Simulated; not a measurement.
Read the following structure.

```cif
data_structure
_symmetry_space_group_name_H-M 'P 42/m n m'
_symmetry_Int_Tables_number 136
_cell_length_a 5.2955
_cell_length_b 5.2955
_cell_length_c 3.2274
_cell_angle_alpha 90.000
_cell_angle_beta 90.000
_cell_angle_gamma 90.000
_cell_volume 90.51
loop_
_atom_site_label
_atom_site_type_symbol
_atom_site_symmetry_multiplicity
_atom_site_Wyckoff_symbol
_atom_site_fract_x
_atom_site_fract_y
_atom_site_fract_z
_atom_site_occupancy
Hf1 Hf 4 g 0.70454 0.29546 0.00000 1
N1 N 2 a 0.00000 0.00000 0.00000 1
```

Before looking at a picture, describe the arrangement of atoms.

Its composition is Hf₂N. Space group: P4_2/mnm (No. 136). Lattice: primitive tetragonal. One cell contains 4 Hf, 2 N, 6 atoms in all. Counting contacts within bonding distance, the coordination numbers are Hf 14 and N 6. Some metal-metal contacts may not be counted.

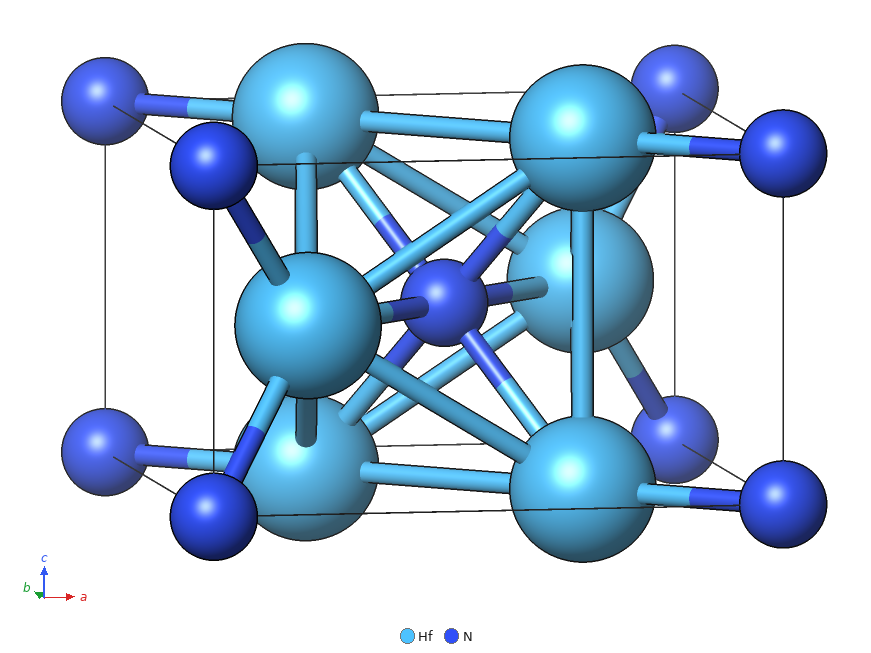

Ball-and-stick drawing of the structure, looking slightly off an axis. The conventional unit cell is drawn as a box.

Starting structure: a structure based on an entry of the Materials Project. Earlier steps of the study, as a rule a relaxation of our own, may have changed the cell and positions, so they can lie some per cent off the listed ones. The program was used for an electronic-structure calculation on it.

Cost: a run of the PBEsol single point behind this (6 atoms in its input) took 9 s of wall time on 2 threads of Intel Xeon 6975P-C (Granite Rapids), with a peak memory of 0.76 GiB. The command was `dft run input.yaml --threads 2 --pin off --max-ram 5120MiB --backend cpu --events-out ev --progress --plain --runs-dir out`. The host was shared, and the program was a development build.
